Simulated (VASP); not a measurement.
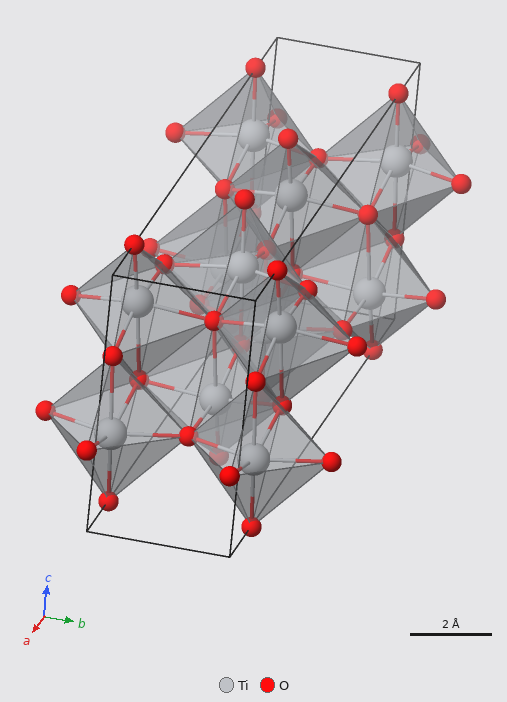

Fig. 1: The input geometry (polyhedral view of the cell 2 times as large as that of the calculation, set on its symmetry axes, seen at an oblique angle; polyhedra are completed across the faces of the cell).

Run report: TiO2, geometry relaxation (part 1 of 2)

System: TiO2 (C2/m, 12 atoms in the cell).
Method: Kohn-Sham DFT of a periodic cell, PBE with D3, VASP PAW PBE potentials, recommended (VASP 6.6.1).

The structure derives from a Materials Project entry. The run did not end well.

## INCAR
```
SYSTEM = TiO2
PREC = Accurate ; ENCUT = 600
EDIFF = 1E-7 ; ISMEAR = -1
SIGMA = 0.05 ; LREAL = .FALSE.
LASPH = .TRUE. ; NELM = 60
ALGO = Normal ; ISIF = 3
LWAVE = .FALSE. ; LCHARG = .FALSE.
GGA = PE ; IVDW = 11
IBRION = 2 ; NSW = 60
EDIFFG = -0.01
```

## KPOINTS
```
Automatic mesh
0
G
  8 8 4
  0 0 0
```

## POSCAR
```
TiO2
1.0
    6.1535771931     -1.8834685000      0.0000000000
    6.1535771931      1.8834685000      0.0000000000
   -1.9283261078      0.0000000000      6.3289668713
Ti O
4 8
Direct
    0.9000710000      0.9000710000      0.2896020000
    0.1952860000      0.1952860000      0.2837620000
    0.0999290000      0.0999290000      0.7103980000
    0.8047140000      0.8047140000      0.7162380000
    0.3619310000      0.3619310000      0.2933970000
    0.2634885000      0.2634885000      0.6525000000
    0.8671885000      0.8671885000      0.9952910000
    0.7365115000      0.7365115000      0.3475000000
    0.9416475000      0.9416475000      0.6300210000
    0.1328115000      0.1328115000      0.0047090000
    0.6380690000      0.6380690000      0.7066030000
    0.0583525000      0.0583525000      0.3699790000
```

Run on 1 thread of Intel Xeon @ 2.50GHz (Skylake/Cascade Lake), 192 GiB of memory available, shared host.

Command:
```bash
cat potpaw_PBE.64/Ti_sv/POTCAR potpaw_PBE.64/O/POTCAR > POTCAR
mpirun -np 1 vasp_std > vasp.out
```

## OSZICAR
```
N       E                     dE             d eps       ncg     rms          rms(c)
DAV:   1     0.160675479102E+04    0.16068E+04   -0.52649E+04  8964   0.215E+03
DAV:   2     0.209508437595E+03   -0.13972E+04   -0.13418E+04  9049   0.641E+02
DAV:   3    -0.115840111586E+03   -0.32535E+03   -0.31504E+03 11721   0.258E+02
DAV:   4    -0.140409944052E+03   -0.24570E+02   -0.24520E+02 13000   0.784E+01
DAV:   5    -0.142069855519E+03   -0.16599E+01   -0.16592E+01 13679   0.163E+01    0.450E+01
DAV:   6    -0.109151981775E+03    0.32918E+02   -0.24656E+02 12886   0.104E+02    0.187E+01
DAV:   7    -0.108183712084E+03    0.96827E+00   -0.44784E+01 12646   0.368E+01    0.110E+01
DAV:   8    -0.107853979878E+03    0.32973E+00   -0.62574E+00 12996   0.167E+01    0.442E+00
DAV:   9    -0.107797708659E+03    0.56271E-01   -0.12726E+00 12648   0.758E+00    0.151E+00
DAV:  10    -0.107813125193E+03   -0.15417E-01   -0.16380E-01 13400   0.314E+00    0.746E-01
DAV:  11    -0.107816525269E+03   -0.34001E-02   -0.37287E-02 12576   0.188E+00    0.241E-01
DAV:  12    -0.107816311429E+03    0.21384E-03   -0.10400E-02 12348   0.670E-01    0.126E-01
DAV:  13    -0.107816529154E+03   -0.21772E-03   -0.37748E-03 13416   0.437E-01    0.101E-01
DAV:  14    -0.107816510626E+03    0.18528E-04   -0.10702E-03 13287   0.183E-01    0.277E-02
DAV:  15    -0.107816531552E+03   -0.20926E-04   -0.19028E-04 13408   0.847E-02    0.148E-02
DAV:  16    -0.107816532344E+03   -0.79182E-06   -0.20477E-05 12718   0.261E-02    0.551E-03
DAV:  17    -0.107816533975E+03   -0.16313E-05   -0.84364E-06 12520   0.139E-02    0.419E-03
DAV:  18    -0.107816534645E+03   -0.67073E-06   -0.33967E-06 13400   0.103E-02    0.306E-03
DAV:  19    -0.107816534602E+03    0.42995E-07   -0.91883E-07 10416   0.595E-03
   1 F= -.10962537E+03 E0= -.10962537E+03  d E =-.109625E+03
       N       E                     dE             d eps       ncg     rms          rms(c)
```

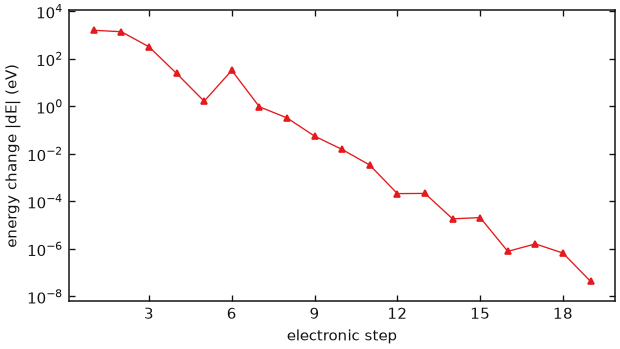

Fig. 2: Convergence of the self-consistent field: energy change |dE| against the electronic step. It takes 19 electronic steps. The density is held fixed in the first few steps, and dE rises again when its update begins.

## Parts of OUTCAR
```
SYSTEM = TiO2
   PREC = Accurate
   ENCUT = 600
   EDIFF = 1E-7
   ISMEAR = -1
   LREAL = .FALSE.
   LASPH = .TRUE.
   NELM = 60
   ISIF = 3
   GGA = PE
   IVDW = 11
   IBRION = 2
   NSW = 60
   EDIFFG = -0.01
 IVDW          = 11
 VDW_S6        =  1.00000000  s6, scaling of the dipole-dipole dispersion
 VDW_S8        =  0.72200000  s8, scaling of the dipole-quadrupole dispersion
 VDW_RADIUS    = 50.20216178  two-body interaction cutoff (in Angstroms)
 VDW_CNRADIUS  = 21.16708996  CN, coordination number cutoff (in Angstroms)

 ion  position               nearest neighbor table
   1  0.900  0.900  0.290-  12 1.86   7 1.87   5 1.94   5 1.94   8 2.16   9 2.16
   2  0.195  0.195  0.284-  10 1.78  12 1.93   8 1.96   8 1.96   5 2.03   6 2.34
   3  0.100  0.100  0.710-   9 1.86  10 1.87  11 1.94  11 1.94   6 2.16  12 2.16
   4  0.805  0.805  0.716-   7 1.78   9 1.93   6 1.96   6 1.96  11 2.03   8 2.34
   5  0.362  0.362  0.293-   1 1.94   1 1.94   2 2.03
   6  0.263  0.263  0.653-   4 1.96   4 1.96   3 2.16   2 2.34
   7  0.867  0.867  0.995-   4 1.78   1 1.87
   8  0.737  0.737  0.347-   2 1.96   2 1.96   1 2.16   4 2.34
   9  0.942  0.942  0.630-   3 1.86   4 1.93   1 2.16
  10  0.133  0.133  0.005-   2 1.78   3 1.87
  11  0.638  0.638  0.707-   3 1.94   3 1.94   4 2.03
  12  0.058  0.058  0.370-   1 1.86   2 1.93   3 2.16

  LATTYP: Found a base centered monoclinic cell.
 ALAT       =    12.3071543862
 B/A-ratio  =     0.3060770087
 C/A-ratio  =     0.5375907333
 COS(beta)  =    -0.2914546970

  Lattice vectors:

 A1 = (   6.1535771931,  -1.8834685000,   0.0000000000)
 A2 = (   6.1535771931,   1.8834685000,   0.0000000000)
 A3 = (  -1.9283261078,   0.0000000000,   6.3289668713)

Analysis of symmetry for initial positions (statically):
=====================================================================
 Subroutine PRICEL returns:
 Original cell was already a primitive cell.

 Routine SETGRP: Setting up the symmetry group for a
 base centered monoclinic supercell.

 Subroutine GETGRP returns: Found  4 space group operations
 (whereof  4 operations were pure point group operations)
 out of a pool of  4 trial point group operations.

The static configuration has the point symmetry C_2h.

Analysis of symmetry for dynamics (positions and initial velocities):
=====================================================================
 Subroutine PRICEL returns:
 Original cell was already a primitive cell.

 Routine SETGRP: Setting up the symmetry group for a
 base centered monoclinic supercell.

 Subroutine GETGRP returns: Found  4 space group operations
 (whereof  4 operations were pure point group operations)
 out of a pool of  4 trial point group operations.

The dynamic configuration has the point symmetry C_2h.

 Subroutine INISYM returns: Found  4 space group operations
 (whereof  4 operations are pure point group operations),
 and found     1 'primitive' translations

----------------------------------------------------------------------------------------

                                     Primitive cell

  volume of cell :     146.7063

  direct lattice vectors                    reciprocal lattice vectors
     6.153577193 -1.883468500  0.000000000     0.081253551 -0.265467673  0.024756544
     6.153577193  1.883468500  0.000000000     0.081253551  0.265467673  0.024756544
    -1.928326108  0.000000000  6.328966871     0.000000000  0.000000000  0.158003671

  length of vectors
     6.435368355  6.435368355  6.616212152     0.278725872  0.278725872  0.158003671

  position of ions in fractional coordinates (direct lattice)
     0.900071000  0.900071000  0.289602000
     0.195286000  0.195286000  0.283762000
     0.099929000  0.099929000  0.710398000
     0.804714000  0.804714000  0.716238000
     0.361931000  0.361931000  0.293397000
     0.263488500  0.263488500  0.652500000
     0.867188500  0.867188500  0.995291000
     0.736511500  0.736511500  0.347500000
     0.941647500  0.941647500  0.630021000
     0.132811500  0.132811500  0.004709000
     0.638069000  0.638069000  0.706603000
     0.058352500  0.058352500  0.369979000

  ion indices of the primitive-cell ions
   primitive index   ion index
                 1           1
                 2           2
                 3           3
                 4           4
                 5           5
                 6           6
                 7           7
                 8           8
                 9           9
                10          10
                11          11
                12          12

----------------------------------------------------------------------------------------

 KPOINTS: Automatic mesh

Automatic generation of k-mesh.
 Grid dimensions read from file:
 generate k-points for:    8    8    4

 Generating k-lattice:

  Cartesian coordinates                     Fractional coordinates (reciprocal lattice)
     0.010156694 -0.033183459  0.003094568     0.125000000  0.000000000  0.000000000
     0.010156694  0.033183459  0.003094568     0.000000000  0.125000000  0.000000000
     0.000000000  0.000000000  0.039500918     0.000000000  0.000000000  0.250000000

  Length of vectors
     0.034840734  0.034840734  0.039500918

  Shift w.r.t. Gamma in fractional coordinates (k-lattice)
     0.000000000  0.000000000  0.000000000

 Subroutine IBZKPT returns following result:
 ===========================================

 Found     78 irreducible k-points:

 Following reciprocal coordinates:
            Coordinates               Weight
  0.000000  0.000000  0.000000      1.000000
  0.125000  0.000000  0.000000      4.000000
  0.250000  0.000000  0.000000      4.000000
  0.375000  0.000000 -0.000000      4.000000
  0.500000  0.000000  0.000000      2.000000
  0.125000  0.125000  0.000000      2.000000
  0.250000  0.125000 -0.000000      4.000000
  0.375000  0.125000  0.000000      4.000000
  0.500000  0.125000  0.000000      4.000000
 -0.375000  0.125000  0.000000      4.000000
 -0.250000  0.125000  0.000000      4.000000
 -0.125000  0.125000  0.000000      2.000000
  0.250000  0.250000  0.000000      2.000000
  0.375000  0.250000  0.000000      4.000000
  0.500000  0.250000 -0.000000      4.000000
 -0.375000  0.250000  0.000000      4.000000
 -0.250000  0.250000  0.000000      2.000000
  0.375000  0.375000 -0.000000      2.000000
  0.500000  0.375000  0.000000      4.000000
 -0.375000  0.375000  0.000000      2.000000
  0.500000  0.500000  0.000000      1.000000
  0.000000  0.000000  0.250000      2.000000
  0.125000  0.000000  0.250000      4.000000
  0.250000  0.000000  0.250000      4.000000
 [... further k-points ...]
   k-points           NKPTS =     78   k-points in BZ     NKDIM =     78   number of bands    NBANDS=     57
   number of dos      NEDOS =    301   number of ions     NIONS =     12
   total plane-waves  NPLWV = 157464
   dimension x,y,z NGX =    54 NGY =   54 NGZ =   54
   dimension x,y,z NGXF=   108 NGYF=  108 NGZF=  108
   ions per type =               4   8
   NGX,Y,Z   is equivalent  to a cutoff of  13.95, 13.95, 13.57 a.u.
   NGXF,Y,Z  is equivalent  to a cutoff of  27.90, 27.90, 27.14 a.u.
 SYSTEM =  TiO2
   PREC   = accura    normal or accurate (medium, high low for compatibility)
   ISTART =      0    job   : 0-new  1-cont  2-samecut
   ICHARG =      2    charge: 1-file 2-atom 10-const
   ISPIN  =      1    spin polarized calculation?
   LNONCOLLINEAR =      F non collinear calculations
   LSORBIT =      F    spin-orbit coupling
   LASPH  =      T    aspherical Exc in radial PAW
   ENCUT  =  600.0 eV  44.10 Ry    6.64 a.u.  12.85 12.85 13.21*2*pi/ulx,y,z
   NELM   =     60;   NELMIN=  2; NELMDL= -5     # of ELM steps
   EDIFF  = 0.1E-06   stopping-criterion for ELM
   LREAL  =      F    real-space projection
   EDIFFG = -.1E-01   stopping-criterion for IOM
   NSW    =     60    number of steps for IOM
   IBRION =      2    ionic relax: 0-MD 1-quasi-New 2-CG
   NFREE  =      1    steps in history (QN), initial steepest desc. (CG)
   ISIF   =      3    stress and relaxation
   ISYM   =      2    0-nonsym 1-usesym 2-fastsym
   POTIM  = 0.5000    time-step for ionic-motion
   TEBEG  =    0.0;   TEEND  =   0.0 temperature during run
   PSTRESS=    0.0 pullay stress
   NELECT =      96.0000    total number of electrons
   NUPDOWN=      -1.0000    fix difference up-down
   EMIN   =  10.00;   EMAX   =-10.00  energy-range for DOS
   EFERMI =   0.00;   METHOD = LEGACY
   ISMEAR =    -1;   SIGMA  =   0.05  broadening in eV -4-tet -1-fermi 0-gaus
   EFERMI_NEDOS =   21; number of points for ismear=-14 and -15
   IALGO  =     38    algorithm
   IMIX   =      4    mixing-type and parameters
     AMIX     =   0.40;   BMIX     =  1.00
     AMIX_MAG =   1.60;   BMIX_MAG =  1.00
  volume/ion in A,a.u.               =      12.23        82.50
  Fermi-wavevector in a.u.,A,eV,Ry     =   1.421289  2.685846 27.484606  2.020062
  Thomas-Fermi vector in A             =   2.542114
   LORBIT       =      0    0 simple, 1 ext, 2 COOP (PROOUT), +10 PAW based schemes
   GGA     = PE    functional components
   LHFCALC =     F    Hartree Fock is set to
   AEXX    =    0.0000 exact exchange contribution
   IVDW    =    11    specifies the selected vdW correction
   LEPSILON=     F    determine dielectric tensor
   LRPA    =     F    only Hartree local field effects (RPA)
 conjugate gradient relaxation of ions
 non-spin polarized calculation
  energy-cutoff  :      600.00
  volume of cell :      146.71
 maximum number of plane-waves:      4925
 NGX is ok and might be reduce to    54
   NGX = 25   NGY = 25   NGZ = 27

 number of electron      95.9999996 magnetization

 Free energy of the ion-electron system (eV)
  ---------------------------------------------------
  ext. energy  EPLUGINS =         0.00000000
  ---------------------------------------------------
  free energy    TOTEN  =      -107.81653460 eV

  energy without entropy =     -107.81653460  energy(sigma->0) =     -107.81653460

 E-fermi :   3.7779     XC(G=0): -10.2733     alpha+bet :-11.7427

 val. band max:        2.5021842516   @ k =  -0.3750   0.2500   0.5000
 cond. band min:       5.2282016892   @ k =   0.0000   0.0000   0.0000
 fundamental gap:      2.7260174377
 Fermi energy:         3.7778679088
```

Hardware: the PBE+D3 cell relaxation behind this (12 atoms in its input) was stopped at its time limit on one MPI rank of Intel Xeon Platinum 8175M (Skylake/Cascade Lake).
